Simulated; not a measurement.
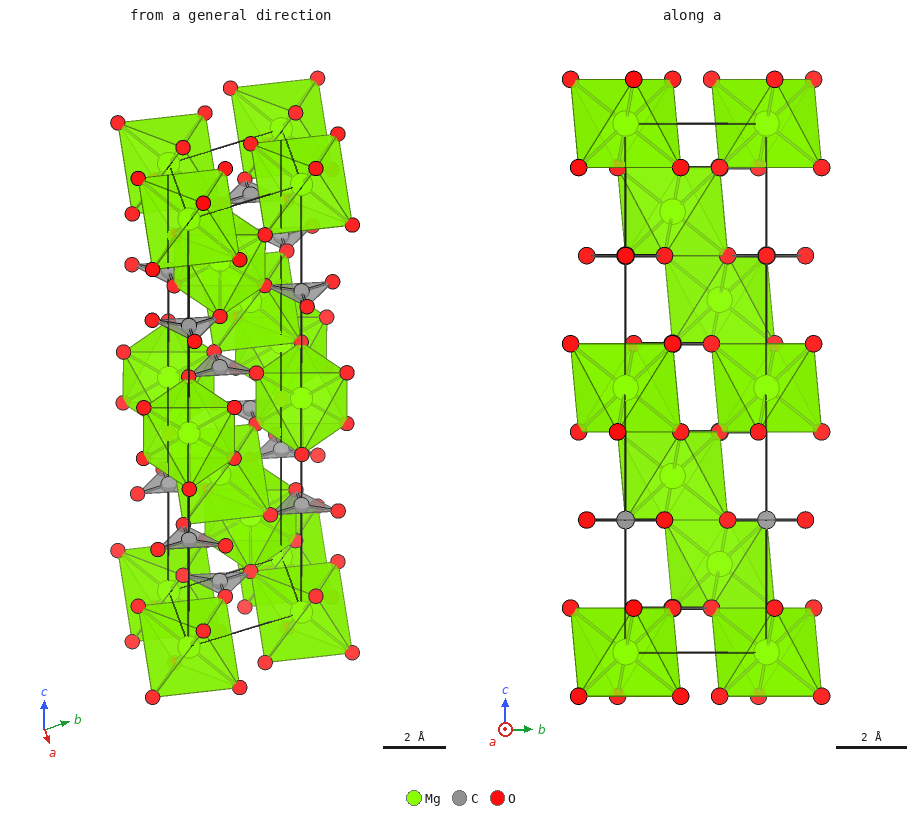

We look at a polyhedral model of the crystal from a general direction and along the a axis. The parallelepiped is the conventional unit cell. Some neighbours outside the box are added.

Connected in the drawing: C–O up to 1.65 Å, Mg–O up to 2.69 Å (cut-off distances).

The composition is MgCO3.

> What lies around C?

Each C has three O in a trigonal planar arrangement at about 1.3 Å.

> Describe the environment of the O atoms.

Two Mg and one C in a distorted trigonal planar arrangement (about 2.1 Å to Mg, 1.3 Å to C).

> In how many dimensions do the bonds extend?

The bonds build a three-dimensional framework.

The starting point was a structure as deposited in the Crystallography Open Database. The picture shows the end point of a geometry optimisation with the program, DFT PBE, scalar-relativistic, plane waves, PAW.

Cost: the PBE cell relaxation behind this (10 atoms in its input) took 23 s of wall time on one thread of Intel Xeon at 2.7 GHz, with a peak memory of 0.46 GiB. The host was shared, and the program was a development build.
